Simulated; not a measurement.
Start from this file.

```cif
data_structure
_symmetry_space_group_name_H-M 'P 1'
_symmetry_Int_Tables_number 1
_cell_length_a 3.6100
_cell_length_b 3.6100
_cell_length_c 3.6100
_cell_angle_alpha 90.000
_cell_angle_beta 90.000
_cell_angle_gamma 90.000
_cell_volume 47.05
loop_
_atom_site_label
_atom_site_type_symbol
_atom_site_fract_x
_atom_site_fract_y
_atom_site_fract_z
_atom_site_occupancy
Hf1 Hf 0.00000 0.00000 0.00000 1
Hf2 Hf 0.50000 0.50000 0.50000 1
```

> Characterise the structure given above.

The element is hafnium. It belongs to space group Im-3m (No. 229) and has a body-centred cubic lattice. Prototype: body-centred cubic (W type). The cell holds two atoms. Hf is linked to eight Hf in a cubic arrangement at 3.13 Å. Some metal-metal contacts may not be counted. The bonds build a three-dimensional framework.

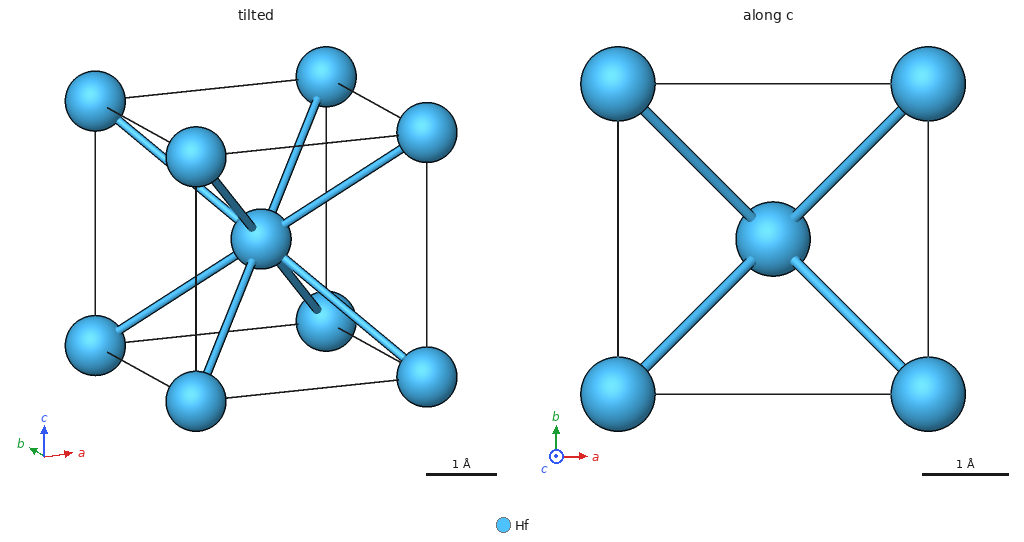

The image is a ball-and-stick drawing of a crystal, viewed slightly off an axis and along the c axis. The lines enclose the conventional unit cell; boundary atoms appear with their images.

The initial geometry was a structure as deposited in the Crystallography Open Database. Earlier steps of the study may have refined or changed the cell and positions. A calculation with the program used it as input.

At this level of theory the cell isn't at rest (stretched, at -5 GPa), so its distances can differ from those at equilibrium, the more so the softer the solid.

Timing: the run behind this took 17 s on one thread (processor not recorded). The program was a development build.
